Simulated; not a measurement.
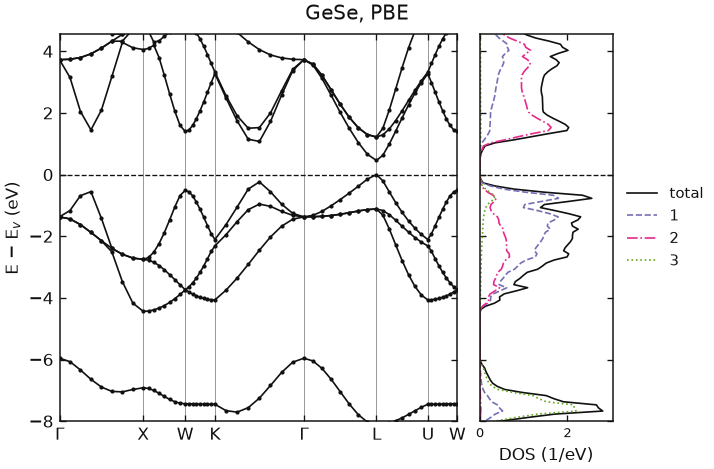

Band structure and density of states. Energies are counted from the top of the valence band. The path runs straight from each named point to the next. The partial curves are projected on atomic shells.

Calculation on rocksalt GeSe, space group Fm-3m (No. 225), 2 atoms in the primitive cell, volume scaled by a factor 1.25; cubic a = 6.051 Å.

Level of theory: PBE with D4 dispersion, all-electron LAPW, collinear spin, ferromagnetic start that ends with little or no moment, no spin-orbit coupling, 8×8×8 k mesh in the self-consistent step.

> The numbered curves are projections. Which is which? The candidates: Ge p, Ge s, Se p.

1 is Se p; 2 is Ge p; 3 is Ge s.

> Read off the fundamental gap and say whether it is direct.

The material is gapped. The gap along this path is 0.46 eV and direct: both edges lie at L.

The density of states comes from the program's own step for it, whose mesh and broadening can differ from those of the self-consistent step. Spin-orbit coupling is left out, which matters for Se and Ge. LDA, GGA and most meta-GGA functionals understate gaps. The cell is at −10 GPa in this functional. The usual form of GeSe is layered orthorhombic.

Run time: the run behind this (2 atoms in its input) took 25 s of wall time on one thread of Arm Neoverse V1, with a peak memory of 0.33 GiB. Command: `dft run input.yaml --threads 1 --pin off --max-ram 2560MiB --backend cpu --events-out ev --progress --plain --runs-dir out`. The host was shared, and the program was a development build.
